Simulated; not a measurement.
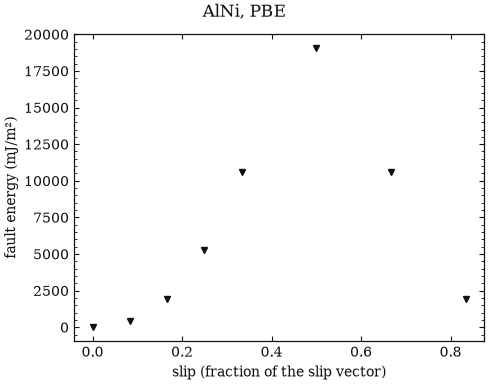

Computed with an electronic-structure code: rigid slide of a crystal across a plane by tilting cell vector c, one fault a cell, unrelaxed, by plane-wave density functional theory with PAW datasets, free energies less that of the undisturbed cell; scalar-relativistic. Level: PBE, no spin polarisation.

- wave cutoff: 420 eV
- k mesh: 20×20×7
- occupations: Gaussian
- smearing width: 0.15 eV
- k shift: (0, 0, 0) (mesh steps)
- start: relaxed
- height of the cut: 0 (fraction of cell vector c)
- slip vector: (1, -1) (multiples of cell vectors a and b)

The given structure:
```
CELL_PARAMETERS angstrom
0.00000 -2.89308 0.00000
0.00000 0.00000 -2.89308
8.67925 0.00000 0.00000
ATOMIC_POSITIONS crystal
Al 0.00000 0.00000 0.91665
Al 0.00000 0.00000 0.24998
Al 0.00000 0.00000 0.58332
Ni 0.50000 0.50000 0.08332
Ni 0.50000 0.50000 0.41665
Ni 0.50000 0.50000 0.74998
```

Fault energy against slip for AlNi, space group Pm-3m (No. 221).

The points at slip 0.6667 and 0.8333 follow from computed ones by symmetry.

The highest fault energy among the points, a lower bound to the barrier to rigid slip along this vector, is 19100 mJ/m² at slip 0.5; no local minimum, hence no metastable fault, shows among the points.

Caveats: atoms far too close at some points of the scan; no spin polarisation, a magnetic state may lie lower.

Run times: 6 of the runs behind this (PBE single point; inputs of 6 atoms) took 14 to 85 s of wall time each (median 73 s), on 2 threads of Arm Neoverse V2. Launch command: `dft run input.yaml --threads 2 --pin off --max-ram 5120MiB --backend cpu --events-out ev --progress --plain --runs-dir out`. The hosts were shared with other jobs. The program was a development build.
